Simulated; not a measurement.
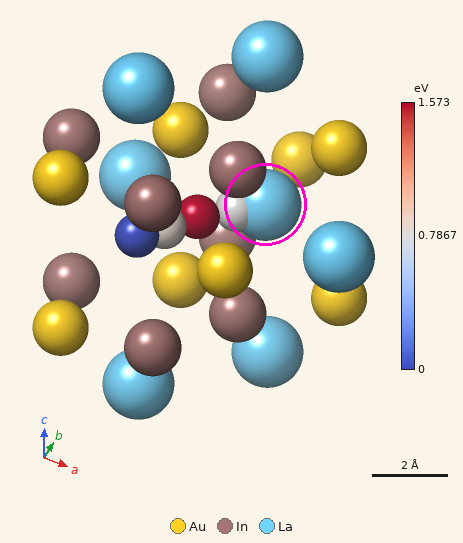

A search for the minimum-energy path of a defect cell of composition La5In6Au6 with a La vacancy (17 atoms in the cell) by the nudged elastic band. Images are numbered from 0 (start) to 4 (end). The start is drawn whole; smaller spheres mark the moving atoms (La) in the later images, joined by lines and coloured by the energy of the image relative to the start. The picture is a spheres-only view of the atoms within 5.0 Å of the middle of the path, seen from a free direction. The moving atom is ringed, with any periodic copies.

The calculation used DFT, PAW plane waves, PBE. Settings: plane-wave cutoff 420 eV; k-point mesh 2 × 2 × 2; cold smearing 0.15 eV; 3 movable images; climbing image; force threshold 0.1 eV/Å; iteration limit 40.

**What moves, how far, and at what cost in energy?**

It is a vacancy jump: a nearby atom moves into the empty site and leaves its own site empty. A La atom travels furthest, 4.05 Å from end to end, along [−2 −3 0], on a path that bends up to 0.24 Å away from the straight line. At the highest image its nearest neighbour (Au) is 2.87 Å away, against 3.19 Å at the start, and the surrounding atoms stand up to 0.51 Å off the mean of their end positions. The two ends have the same energy, and the highest point, image 2, lies 1.57 eV above the start. The band converged in 8 iterations. The largest component of the band force went from 2.8 to 0.03 eV/Å. The climbing image converged on the top of the path. Its curvatures weren't checked. The force threshold of 0.1 eV/Å is loose, so the barrier is approximate.

Limits of the set-up: the k-point mesh may be coarse for a cell with partly filled bands; the periodic images lie only 7.8 Å apart, so the values are limited by the cell's size.

Time and hardware: the run behind this (17 atoms in its input) took 5.7 min (wall time) on 4 threads of Intel Xeon Platinum 8488C (Sapphire Rapids), with a peak memory of 3 GiB. The command was `dft run input.yaml --threads 4 --pin off --max-ram 8192MiB --backend cpu --events-out ev --progress --plain --runs-dir out`. The host was shared with other jobs. The program was a development build.
